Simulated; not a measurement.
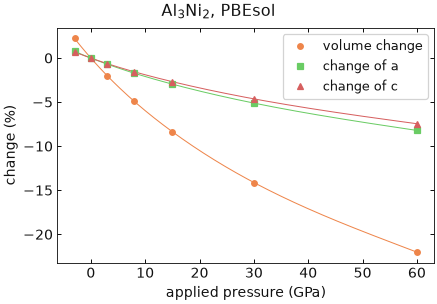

Plotted: volume change, change of a and change of c against applied pressure for Al₃Ni₂, space group P-3m1 (No. 164).

The given structure:
```xyz
5
Lattice="4.0031 0.0000 0.0000 -2.0016 3.4668 0.0000 0.0000 0.0000 4.8595" Properties=species:S:1:pos:R:3 pbc="T T T"
Al    0.0000    0.0000    0.0000
Al    0.0000    2.3112    3.1480
Al    2.0015    1.1556    1.7115
Ni    0.0000    2.3112    0.7075
Ni    2.0015    1.1556    4.1520
```

How it was computed, with an electronic-structure code: volume, enthalpy and cell of a crystal along a series of hydrostatic pressures at zero temperature, keeping its symmetry; changes are against the given cell; the k mesh follows the cell and the gap; plane waves with PAW datasets, Γ-centred k mesh. Level: PBEsol, no spin polarisation.

- wave cutoff: 420 eV
- occupations: Gaussian
- k mesh at zero pressure: 12×12×8
- smearing width at zero pressure: 0.1 eV

The change of b equals the change of a.

Q: Read off the course of the volume change.

A: It falls from 2.22 % at applied pressure −3 GPa to −22.02 % at 60 GPa.

Q: What does the change of a do across the range?

A: It falls from 0.76 % at applied pressure −3 GPa to −8.21 % at 60 GPa.

Q: How does the change of c vary with applied pressure?

A: It falls from 0.69 % at applied pressure −3 GPa to −7.45 % at 60 GPa.

Q: Is there a gap?

A: No, the levels on the k mesh show a metal at every point.

Limits of the calculation: no spin polarisation, a magnetic state may lie lower.

Timing: 7 timed runs behind this (inputs of 5 atoms) took 46 to 63 s of wall time each (median 50 s), on one thread of Arm Neoverse V2. Of these: PBEsol cell relaxation, 57 s. Launch command: `dft run input.yaml --threads 1 --pin off --max-ram 2560MiB --backend cpu --events-out ev --progress --plain --runs-dir out`. The hosts were shared, and the program was a development build.
